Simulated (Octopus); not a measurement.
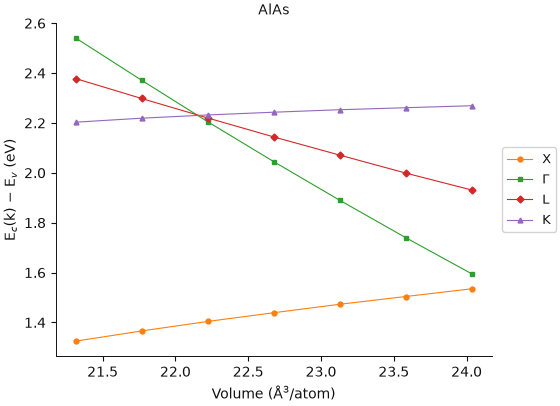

Lowest conduction level at each named k point, counted from the valence-band top at Γ.

System: zincblende AlAs, space group F-43m (No. 216), 2 atoms in the primitive cell. The cell is scaled uniformly. Computed with Octopus: PBE, pseudodojo_pbe (PseudoDojo 0.5, PBE), no spin polarisation, no spin-orbit coupling, 8×8×8 k mesh, Fermi-Dirac smearing of 0.05 eV.

Q: How does each level move from 21.31 Å³/atom to 24.04 Å³/atom?

A: X rises by 0.22 eV, Γ falls by 0.95 eV, L falls by 0.45 eV and K rises by 0.07 eV.

Q: What are the deformation potentials dE/d ln V?

A: Straight lines against ln V have slopes of +1.7 eV at X, −7.9 eV at Γ, −3.7 eV at L and +0.5 eV at K.

The values:
| volume | X (eV) | Γ (eV) | L (eV) | K (eV) |
| --- | --- | --- | --- | --- |
| 21.31 Å³/atom | 1.32 | 2.54 | 2.38 | 2.20 |
| 21.77 Å³/atom | 1.37 | 2.37 | 2.30 | 2.22 |
| 22.22 Å³/atom | 1.40 | 2.21 | 2.22 | 2.23 |
| 22.67 Å³/atom | 1.44 | 2.04 | 2.14 | 2.24 |
| 23.13 Å³/atom | 1.47 | 1.89 | 2.07 | 2.25 |
| 23.58 Å³/atom | 1.50 | 1.74 | 2.00 | 2.26 |
| 24.04 Å³/atom | 1.54 | 1.59 | 1.93 | 2.27 |

Spin-orbit coupling is left out, which matters for As. LDA, GGA and most meta-GGA functionals understate gaps.

Run times: 7 timed runs behind this (PBE equation of state; inputs of 2 atoms) needed 3.8 to 4.1 min of wall time each (median 4 min), on one thread of Arm Neoverse V2. Launch command: `OMP_NUM_THREADS=1 octopus > out.log`. The hosts were shared, so the times are rough.
